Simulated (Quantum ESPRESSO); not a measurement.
# A series of single points on InTe

System: InTe (Pm-3m, 2 atoms in the cell).
Method: Kohn-Sham DFT of a periodic cell, PBE, SSSP 1.3 efficiency PBE, no spin polarisation (Quantum ESPRESSO 7.5).

The 7 runs differ only in the geometry, by an even scaling of the cell at fixed fractional positions. The structure derives from a Materials Project entry.

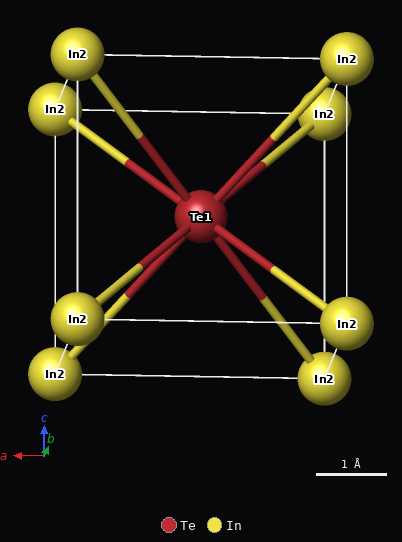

Figure 1. The structure of run 4 (ball-and-stick view of the cell of the calculation, seen at an oblique angle; atoms are numbered from 1 in the order of the input). An atom can appear more than once, as a periodic image.

### Input of run 4
```
&CONTROL
  calculation = 'scf'
  prefix = 'pwscf'
  outdir = './tmp'
  pseudo_dir = './pseudo'
  tprnfor = .true.
  tstress = .true.
  disk_io = 'low'
/
&SYSTEM
  ibrav = 0
  nat = 2
  ntyp = 2
  ecutwfc = 55
  ecutrho = 440
  nbnd = 16
  occupations = 'smearing'
  smearing = 'fd'
  degauss = 0.00367493
/
&ELECTRONS
  conv_thr = 4d-10
  electron_maxstep = 120
  mixing_beta = 0.5
/
ATOMIC_SPECIES
Te   127.6000 Te_pbe_v1.uspp.F.UPF
In   114.8180 In.pbe-dn-rrkjus_psl.0.2.2.UPF
CELL_PARAMETERS angstrom
   3.8823560000    0.0000000000    0.0000000000
   0.0000000000    3.8823560000    0.0000000000
   0.0000000000    0.0000000000    3.8823560000
ATOMIC_POSITIONS crystal
Te     0.5000000000    0.5000000000    0.5000000000
In     0.0000000000    0.0000000000    0.0000000000
K_POINTS automatic
7 7 7 0 0 0
```

### File pp_density.in of run 4
```
&INPUTPP
  prefix = 'pwscf'
  outdir = './tmp'
  filplot = 'density.dat'
  plot_num = 0
/
&PLOT
  nfile = 1
  filepp(1) = 'density.dat'
  iflag = 3
  output_format = 6
  fileout = 'density.cube'
/
```

### File pp_potential.in of run 4
```
&INPUTPP
  prefix = 'pwscf'
  outdir = './tmp'
  filplot = 'potential.dat'
  plot_num = 11
/
&PLOT
  nfile = 1
  filepp(1) = 'potential.dat'
  iflag = 3
  output_format = 6
  fileout = 'potential.cube'
/
```

Command:
```bash
OMP_NUM_THREADS=1 pw.x -in pw.in > pw.out
OMP_NUM_THREADS=1 pp.x -in pp_density.in > pp_density.out
OMP_NUM_THREADS=1 pp.x -in pp_potential.in > pp_potential.out
```

Run 3 has the same physical settings and fractional positions; its lattice vectors (Å) are:
```
   3.856299    0.000000    0.000000
   0.000000    3.856299    0.000000
   0.000000    0.000000    3.856299
```

### Results, with one run withheld

| run | volume per atom (Å³) | free energy per atom, from the lowest run given (meV) | pressure (GPa) |
| --- | --- | --- | --- |
| 1 | 27.503 | 12.31 | 2.17 |
| 2 | 28.088 | 5.60 | 1.45 |
| 3 | 28.674 | ? | ? |
| 4 | 29.259 | 0.00 | 0.00 |
| 5 | 29.844 | 1.22 | −0.71 |
| 6 | 30.429 | 4.91 | −1.35 |
| 7 | 31.014 | 10.80 | −1.91 |

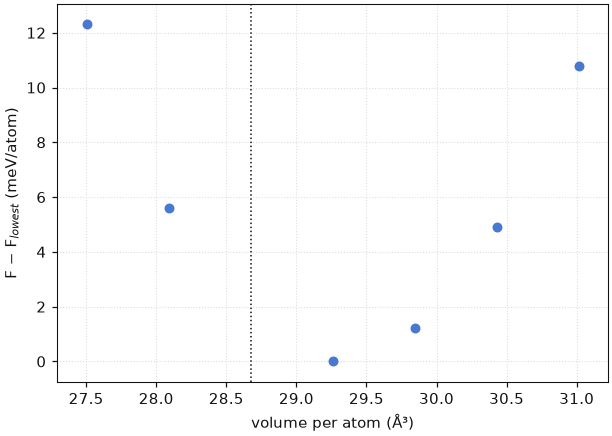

Figure 2. Free energy per atom of the runs given; the dotted line marks run 3.

Estimate the energy of run 3 from the others.

A cubic polynomial in V^(−2/3) (the Birch–Murnaghan form), fitted to the 6 runs given, misses them by at most 0.07 meV per atom. With x = V^(−2/3) − 0.10519 Å⁻², it reads F = 0.068416 − 83.266 x + 6.5286e+05 x² − 9.9368e+06 x³ (meV per atom). At run 3 it gives 1.48 meV per atom, and the run itself gives 1.47. The slope of the fit gives a pressure −dF/dV of 0.74 GPa there, and the run prints 0.74 GPa. The fit has its minimum at 29.285 Å³ per atom, where V d²F/dV² gives 35.1 GPa: the bulk modulus at this level, since symmetry fixes the shape and the positions.

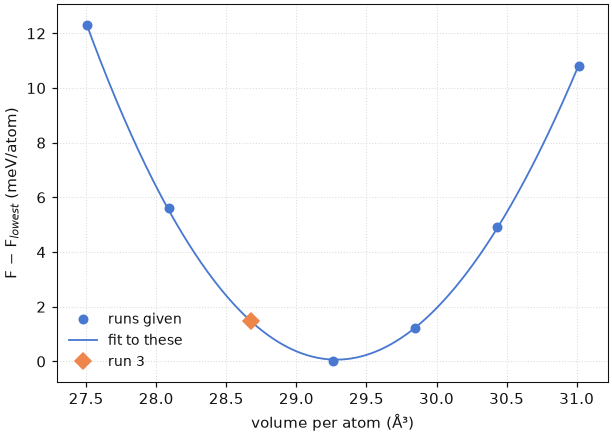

Figure 3. The fit and the withheld run.

### Some lines of the output (run 3)
```
[...]
     unit-cell volume          =     386.9980 (a.u.)^3
     number of k points=    20  Fermi-Dirac smearing, width (Ry)=  0.0037
     total energy              =    -171.34453617 Ry
     total energy              =    -171.35189272 Ry
     total energy              =    -171.35285568 Ry
     total energy              =    -171.35297294 Ry
     total energy              =    -171.35298115 Ry
     total energy              =    -171.35298132 Ry
     total energy              =    -171.35298135 Ry
     the Fermi energy is     8.2247 ev
!    total energy              =    -171.35298136 Ry
     The total energy is F=E-TS. E is the sum of the following terms:
     Computing stress (Cartesian axis) and pressure
          total   stress  (Ry/bohr**3)                   (kbar)     P=        7.44
```

Run times: 7 timed runs behind this (PBE single point; inputs of 2 atoms) took 20 to 23 s of wall time each (median 21 s), on one thread of Arm Neoverse V1. The hosts were shared with other jobs, which can slow a run.
